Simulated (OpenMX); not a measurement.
# A series of single points on NbIr

System: NbIr (P4/mmm, 2 atoms in the cell).
Method: Kohn-Sham DFT of a periodic cell, LDA, OpenMX 2013 LDA set, no spin polarisation (OpenMX 3.8.5).

The 7 runs differ only in the geometry, by an even scaling of the cell at fixed fractional positions. The structure derives from an entry of the Crystallography Open Database.

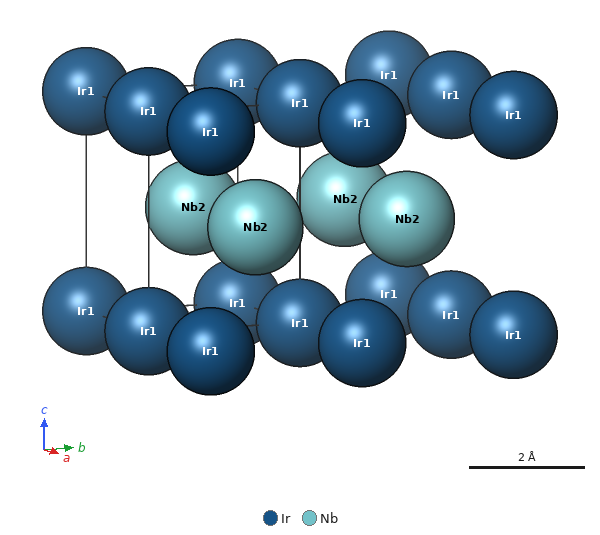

Figure 1. The structure of run 4 (spheres-only view of the cell of the calculation, repeated 2 × 2 × 1, seen slightly off an axis; atoms are numbered from 1 in the order of the input). An atom can appear more than once, as a periodic image.

**Input of run 4**
```
System.CurrrentDirectory             ./
System.Name                          NbIr
DATA.PATH                            ./DFT_DATA13
level.of.stdout                      1
level.of.fileout                     1
Species.Number                       2
<Definition.of.Atomic.Species
  Ir  Ir7.0-s3p2d2f1         Ir_CA13
  Nb  Nb7.0-s3p2d2           Nb_CA13
Definition.of.Atomic.Species>

Atoms.Number                         2
Atoms.SpeciesAndCoordinates.Unit     FRAC
<Atoms.SpeciesAndCoordinates
    1  Ir    0.0000000000    0.0000000000    0.0000000000   7.500  7.500
    2  Nb    0.5000000000    0.5000000000    0.5000000000   6.500  6.500
Atoms.SpeciesAndCoordinates>

Atoms.UnitVectors.Unit               Ang
<Atoms.UnitVectors
     2.8503474350    0.0000000000    0.0000000000
     0.0000000000    2.8503474350    0.0000000000
     0.0000000000    0.0000000000    3.8610000000
Atoms.UnitVectors>

scf.XcType                           LDA
scf.SpinPolarization                 off
scf.ElectronicTemperature            580.226
scf.energycutoff                     400.0
scf.maxIter                          100
scf.EigenvalueSolver                 band
scf.Kgrid                            9 9 7
scf.Mixing.Type                      rmm-diisk
scf.Init.Mixing.Weight               0.05
scf.Min.Mixing.Weight                0.001
scf.Max.Mixing.Weight                0.3
scf.Mixing.History                   25
scf.Mixing.StartPulay                8
scf.criterion                        1.0e-8
scf.stress.tensor                    on
MD.Type                              nomd
Band.dispersion                      on
Band.Nkpath                          9
<Band.kpath
    9   0.000000  0.000000  0.000000    0.000000  0.500000  0.000000  G X
    9   0.000000  0.500000  0.000000    0.500000  0.500000  0.000000  X M
   13   0.500000  0.500000  0.000000    0.000000  0.000000  0.000000  M G
    7   0.000000  0.000000  0.000000    0.000000  0.000000  0.500000  G Z
    9   0.000000  0.000000  0.500000    0.000000  0.500000  0.500000  Z R
    9   0.000000  0.500000  0.500000    0.500000  0.500000  0.500000  R A
   13   0.500000  0.500000  0.500000    0.000000  0.000000  0.500000  A Z
    7   0.000000  0.500000  0.000000    0.000000  0.500000  0.500000  X R
    7   0.500000  0.500000  0.000000    0.500000  0.500000  0.500000  M A
Band.kpath>
```

Command:
```bash
openmx NbIr.dat -nt 1 > NbIr.std
```

Run 6 has the same physical settings and fractional positions; its lattice vectors (Å) are:
```
   2.887856    0.000000    0.000000
   0.000000    2.887856    0.000000
   0.000000    0.000000    3.911808
```

**Results, with one run withheld**

```csv
run,volume per atom (Å³),"free energy per atom, from the lowest run given (meV)"
1,14.743,40.67
2,15.057,13.40
3,15.371,0.36
4,15.684,0.00
5,15.998,10.96
6,16.312,?
7,16.625,62.59
```

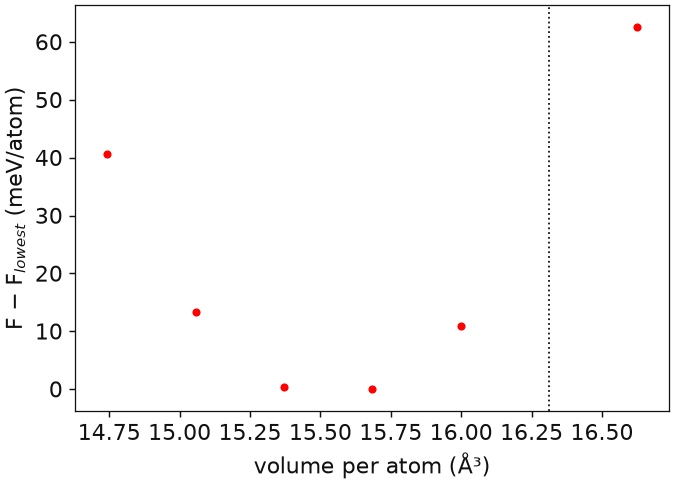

Figure 2. Free energy per atom of the runs given; the dotted line marks run 6.

What should run 6 give?

A cubic polynomial in V^(−2/3) (the Birch–Murnaghan form), fitted to the 6 runs given, misses them by at most 0.03 meV per atom. With x = V^(−2/3) − 0.16045 Å⁻², it reads F = −1.3037 − 410.4 x + 1.28e+06 x² + 1.3891e+06 x³ (meV per atom). At run 6 it gives 32.24 meV per atom, and the run itself gives 32.20. The fit has its minimum at 15.536 Å³ per atom, where V d²F/dV² gives 303 GPa. Cell shape and fractional positions are held, so this is the stiffness under even scaling; the relaxed bulk modulus wasn't computed.

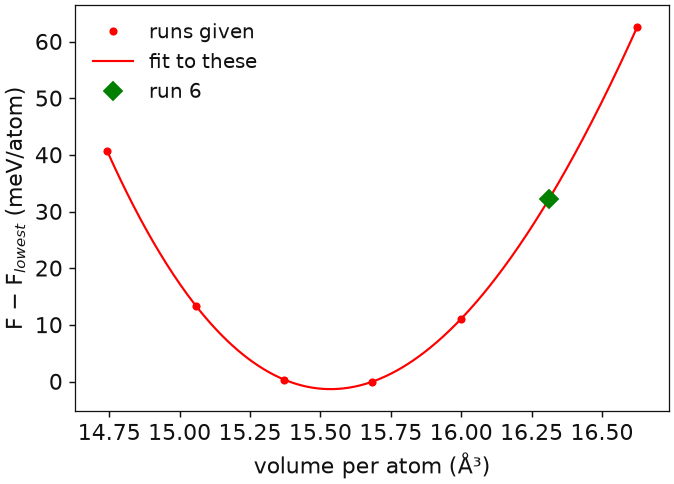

Figure 3. The fit and the withheld run.

**Some lines of the output (run 6)**
```
[...]
  Cell_Volume =    220.153324919534 (Bohr^3)
        Total energy (Hartree) at MD = 1
   kloop=0
   kloop=1
   kloop=283
```

Notes: Spin–orbit coupling is left out, which matters for Ir. With a small basis of atomic orbitals these values can differ much from converged plane-wave results.

Wall time of the runs with 2 atoms in the input: LDA single point (6 runs), 91 s to 2.1 min each; LDA band structure, 2 min. They ran on one thread of Arm Neoverse V2. This isn't a like-for-like benchmark. The hosts were shared, so the times are rough.
